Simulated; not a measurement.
Single-point calculation, with input and output: RhPb

RhPb (6 atoms in the cell), set up with DFT, PBE, plane waves, PAW.

The structure derives from an entry of the Crystallography Open Database.

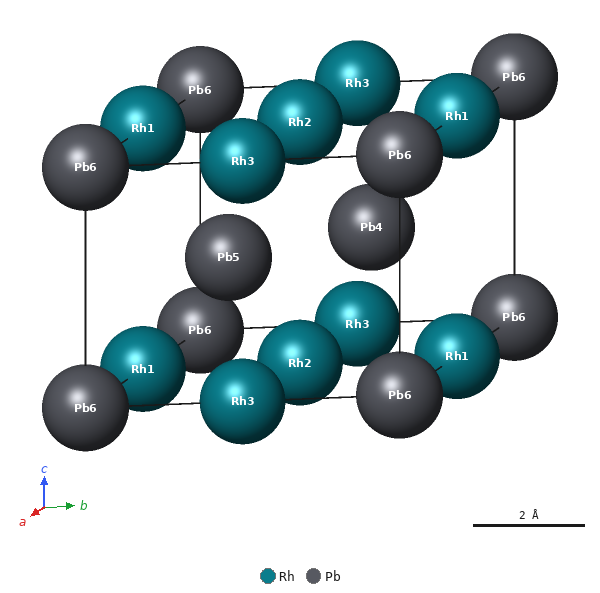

Fig. 1: The structure as given in the input (spheres-only view of the cell of the calculation, seen slightly off an axis; atoms are numbered from 1 in the order of the input). An atom can appear more than once, as a periodic image.

Input file
```yaml
crystal:
  lattice:
    - [5.75573964128, -2.886757259003e-11, 0.0]
    - [-2.877869820615, 4.984616746932, 0.0]
    - [0.0, 0.0, 4.514237309]
  atoms:
    - { symbol: Rh, position: [0.5, 0.0, 0.0] }
    - { symbol: Rh, position: [0.5, 0.5, 0.0] }
    - { symbol: Rh, position: [0.0, 0.5, 0.0] }
    - { symbol: Pb, position: [0.3333333333333, 0.6666666666667, 0.5] }
    - { symbol: Pb, position: [0.6666666666667, 0.3333333333333, 0.5] }
    - { symbol: Pb, position: [0.0, 0.0, 0.0] }
basis:
  ecutwfc: 420
  ecutrho_ratio: 4
kpoints:
  mp_grid: { grid: [6, 6, 6] }
hamiltonian:
  xc: pbe
scf:
  occupations: { method: fixed }
  max_iter: 80
output:
  forces: true
  stress: true
```

Run as:
```bash
dft run input.yaml --threads 4 --pin off --max-ram 7168MiB --backend cpu --events-out ev --progress --plain --runs-dir out
```

What the program printed
```
Error: inconsistent input (scf.occupations.method, magnetization): a σ = 0 step fill (method: fixed, or a smearing width below the step floor) cannot realise an odd electron count (93) without a locked total moment — the per-k integer fill puts the same N_el/2 bands in each spin channel; set magnetization.spin_polarized: true with magnetization.spin_locking.lock_magnetization: hard and an odd magnetization.initial_magnetization (the unpaired electron then fills one channel), or use a smearing method with a finite width, such as fermi_dirac
```

What the run reported

| quantity | value |
| --- | --- |
| outcome | refused by the program |
| space group (tolerance 0.01 Å) | P6/mmm (191) |
| hardware | 4 threads of Arm Neoverse V2, 24 GiB of memory available, shared host |

What went wrong

This input holds a deliberate fault: fixed occupations whatever the gap (`scf.occupations`). Fixed occupations are valid only where a gap stays open. The program refused the input: “inconsistent input (scf.occupations.method, magnetization): a σ = 0 step fill (method: fixed, or a smearing width below the step floor) cannot realise an odd electron count (93) without a locked total moment — the per-k integer fill puts the same N_el/2 bands in each spin channel …”

The run behind this (6 atoms in its input) lasted 0.05 s of wall time on 4 threads of Arm Neoverse V2. The machine was shared with other jobs. The program was a development build.
